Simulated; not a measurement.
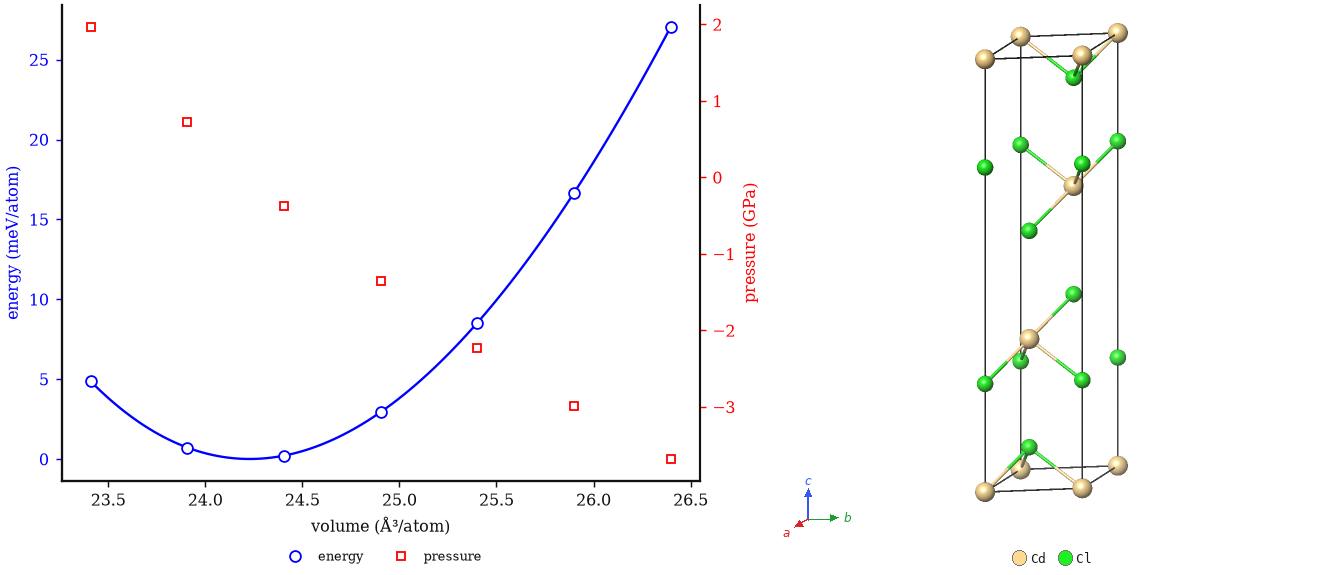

Plotted: energy and pressure against volume for CdCl₂, space group R-3m (No. 166). The conventional cell is drawn beside the plot.

Cell as given: a = 6.230 Å, b = 6.230 Å, c = 6.230 Å, α = 36.00°, β = 36.00°, γ = 36.00°; 3 atoms.

How it was computed, with an electronic-structure code: plane-wave DFT, no spin polarisation; energies at scaled volumes of the given cell, shape and fractions fixed, counted from the fit's minimum, third-order Birch-Murnaghan fit. Level: PBEsol.

```
       setting        value
        k mesh        8×8×8
   occupations  Fermi–Dirac
smearing width      0.05 eV
    potentials   built-in PAW
   wave cutoff       420 eV
density cutoff      1680 eV
```

What equilibrium volume and bulk modulus follow from the curve?

A third-order Birch–Murnaghan fit gives V0 = 24.23 Å³/atom, B0 = 52.7 GPa and B′ = 4.8.

What does the pressure do across the range?

It falls from 1.97 GPa at volume 23.41 Å³/atom to −3.68 GPa at 26.40 Å³/atom, and changes sign near 24.23 Å³/atom.

Note: the atomic fractions, and in a volume scan the shape, are frozen while scaling, which makes layered, chain and framework solids too stiff.

The computed values:

| volume (Å³/atom) | energy (meV/atom) | pressure (GPa) |
| --- | --- | --- |
| 23.41 | 4.87 | 1.97 |
| 23.91 | 0.72 | 0.73 |
| 24.41 | 0.21 | −0.38 |
| 24.90 | 2.94 | −1.36 |
| 25.40 | 8.53 | −2.23 |
| 25.90 | 16.67 | −2.99 |
| 26.40 | 27.06 | −3.68 |

Timing: a run of the PBEsol equation of state behind this (3 atoms in its input) needed 34 s of wall time on one thread of Intel Xeon at 2.3 GHz. The host was shared, and the program was a development build.
